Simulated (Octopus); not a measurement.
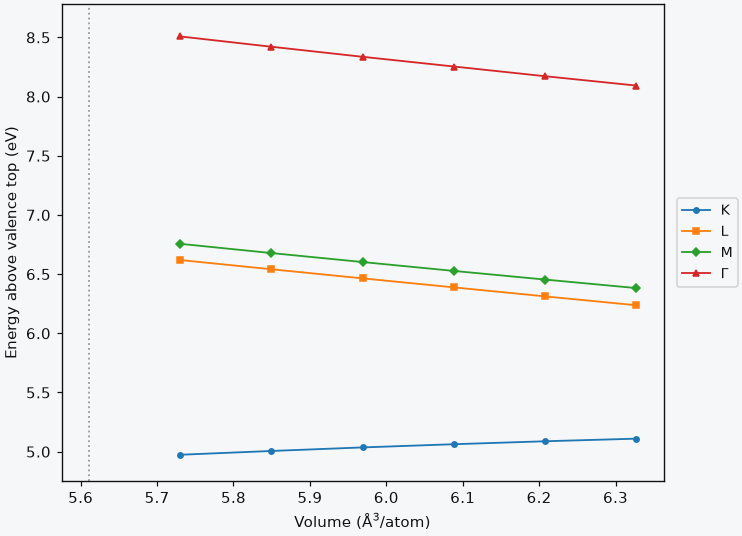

Lowest conduction level at each named k point, counted from the valence-band top at Γ. One run is left out (dotted line).

System: wurtzite BN, space group P6_3mc, 4 atoms in the cell. The cell is scaled at fixed shape and fractional positions. At 5.97 Å³/atom, a = 2.554 Å, c = 4.227 Å (hexagonal axes). Level of theory: PBEsol, pseudodojo_pbesol (PseudoDojo 0.4, PBEsol), no spin polarisation, no spin-orbit coupling, 12×12×6 k mesh, Fermi-Dirac smearing of 0.05 eV; code Octopus 16.4.

| volume | K (eV) | L (eV) | M (eV) | Γ (eV) |
| --- | --- | --- | --- | --- |
| 5.73 Å³/atom | 4.97 | 6.62 | 6.76 | 8.51 |
| 5.85 Å³/atom | 5.01 | 6.54 | 6.68 | 8.42 |
| 5.97 Å³/atom | 5.04 | 6.46 | 6.60 | 8.34 |
| 6.09 Å³/atom | 5.06 | 6.39 | 6.53 | 8.25 |
| 6.21 Å³/atom | 5.09 | 6.31 | 6.45 | 8.17 |
| 6.33 Å³/atom | 5.11 | 6.24 | 6.38 | 8.09 |

> What does the missing run, at 5.61 Å³/atom, give?

Fits through the other points against the logarithm of the volume give 4.95 eV at K, 6.70 eV at L, 6.84 eV at M and 8.60 eV at Γ (straight lines). The run itself gives 4.94, 6.70, 6.83 and 8.60 eV, within 0.01 eV of the estimates.

> What are the deformation potentials dE/d ln V?

Straight lines against ln V have slopes of +1.4 eV at K, −3.8 eV at L, −3.8 eV at M and −4.2 eV at Γ.

LDA, GGA and most meta-GGA functionals understate gaps. The usual form of BN is layered hexagonal.

Timing: 6 of the runs behind this (PBEsol equation of state; inputs of 4 atoms) took 8 to 8.2 min of wall time each (median 8.1 min), on one thread of Arm Neoverse V1. Launch command: `OMP_NUM_THREADS=1 octopus > out.log`. The hosts were shared, so the times are rough.
